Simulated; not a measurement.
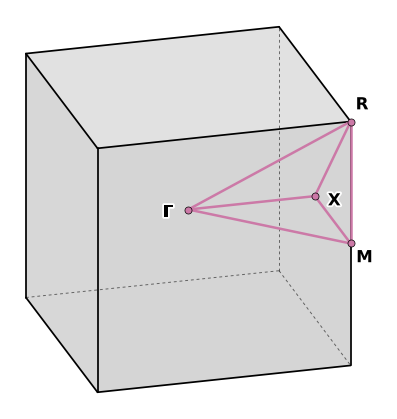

For ZnNi, the geometry relaxed with DFT PBE, scalar-relativistic, plane waves, PAW: the figure shows the first Brillouin zone with its special points and a band path. Geometry calculated from the standardised cell; symmetry tolerance 0.002 Å.

Labels and path follow the convention of Hinuma et al. (2017), as computed by seekpath.

Which Bravais lattice has this zone?

Answer. A simple cubic lattice (cP; extended symbol cP2). The zone is a cube: 6 faces (6 with 4 edges), 12 edges, 8 vertices.

Write the standard path through the labelled points.

Answer. Γ–X–M–Γ–R–X | R–M

Run time: a run of the PBE cell relaxation behind this (2 atoms in its input) took 41 s on one thread of Arm Neoverse V1, with a peak memory of 0.4 GiB. The host was shared, and the program was a development build.
